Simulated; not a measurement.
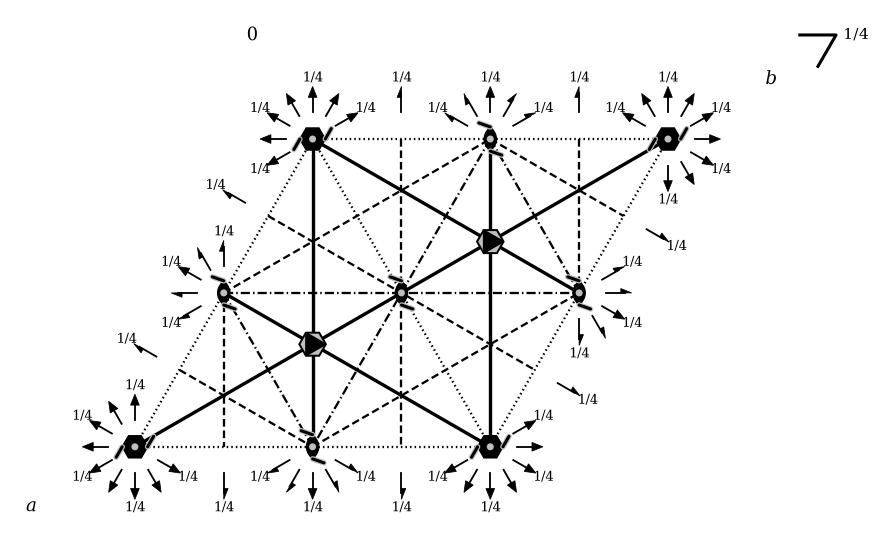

Symmetry elements of a space group, projected down c, computed from the operations of a computed or model structure of composition Cs2Pt.

Graphical symbols as in the International Tables (origin upper left, heights as fractions; handed screw axes are marked by their printed symbols).

Q: Identify the space group.

A: P6_3/mmc (No. 194); primitive hexagonal, point group 6/mmm, 24 general positions a cell.

Q: List the elements shown.

A: −6 axes along c at (1/3, 2/3), (2/3, 1/3); 6₃ axes along c at (0, 0); 2₁ axes along c at (0, 1/2), (1/2, 0), (1/2, 1/2); inversion centres at (0, 0), (0, 1/2), (1/2, 0), (1/2, 1/2); mirror planes holding c and [1 2 0] or [2 1 0] or [−1 1 0]; in-plane glide planes holding c and [1 2 0] or [2 1 0] or [−1 1 0]; c glide planes normal to a*, at x = 0; n glide planes normal to a*, at x = 1/2; c glide planes normal to b*, at y = 0; n glide planes normal to b*, at y = 1/2; c glide planes holding c and [1 1 0]; diagonal glide planes holding c and [1 1 0]; a mirror plane normal to c at height 1/4; 2 axes along [1 1 0] at height 0; 2 axes along [1 2 0] at height 1/4; 2 axes along [2 1 0] at height 1/4; 2 axes along [−1 1 0] at height 1/4; 2 axes along a at height 0; 2 axes along b at height 0; 2₁ axes along [1 1 0] at height 0; 2₁ axes along [1 2 0] at height 1/4; 2₁ axes along [2 1 0] at height 1/4; 2₁ axes along [−1 1 0] at height 1/4; 2₁ axes along a at height 0; 2₁ axes along b at height 0. Heights repeat every half period; positions are (a, b) fractions, modulo 1.

The PBE cell relaxation behind this (6 atoms in its input) needed 74 s on one thread of Arm Neoverse V2, with a peak memory of 0.55 GiB. The command was `dft run input.yaml --threads 1 --pin off --max-ram 2048MiB --backend cpu --events-out ev --progress --plain --runs-dir out`. The host was shared with other jobs. The program was a development build.
